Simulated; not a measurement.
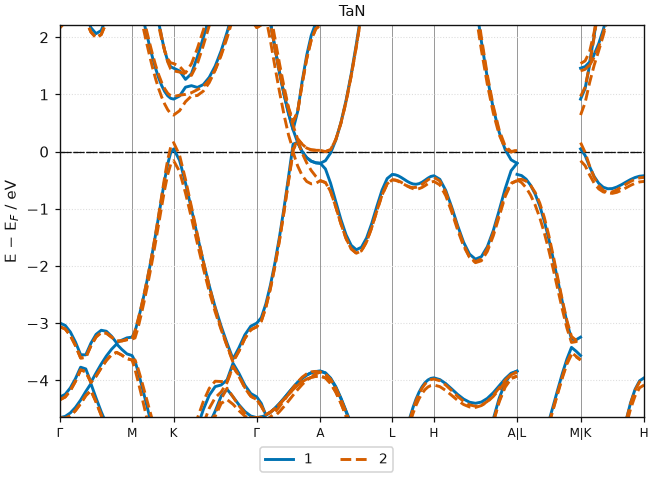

Band structures of TaN, space group P-6m2 (No. 187), 2 atoms in the cell (a = 2.938 Å, c = 2.883 Å (hexagonal axes)), by two methods on the same cell. Each is counted from its own Fermi level.

Q: Which curve is which? The methods: LDA+SOC, LDA.

A: 1 is LDA; 2 is LDA+SOC. LDA gives a metal and LDA+SOC gives a metal. Spin-orbit coupling splits levels that are degenerate without it.

Settings. LDA: built-in PAW, no spin polarisation, no spin-orbit coupling, 7×7×7 k mesh, 420 eV cutoff, Fermi-Dirac smearing of 0.05 eV. LDA+SOC: built-in PAW, spin-orbit coupling, no magnetisation, 7×7×7 k mesh, 420 eV cutoff, Fermi-Dirac smearing of 0.05 eV.

The cell is at −12 GPa in LDA and −12 GPa in LDA+SOC. The PAW data sets were made with another functional. The usual form of TaN is the ε phase (P-62m). The cell was derived from a database entry in an earlier step, so it needn't be the measured one.

Wall-clock times with 2 atoms in the input: LDA band structure, 1.3 s; LDA band structure with spin-orbit coupling, 4.8 s. They ran on 2 threads of Arm Neoverse V2. This isn't a like-for-like benchmark. The hosts were shared, so the times are rough. The program was a development build.
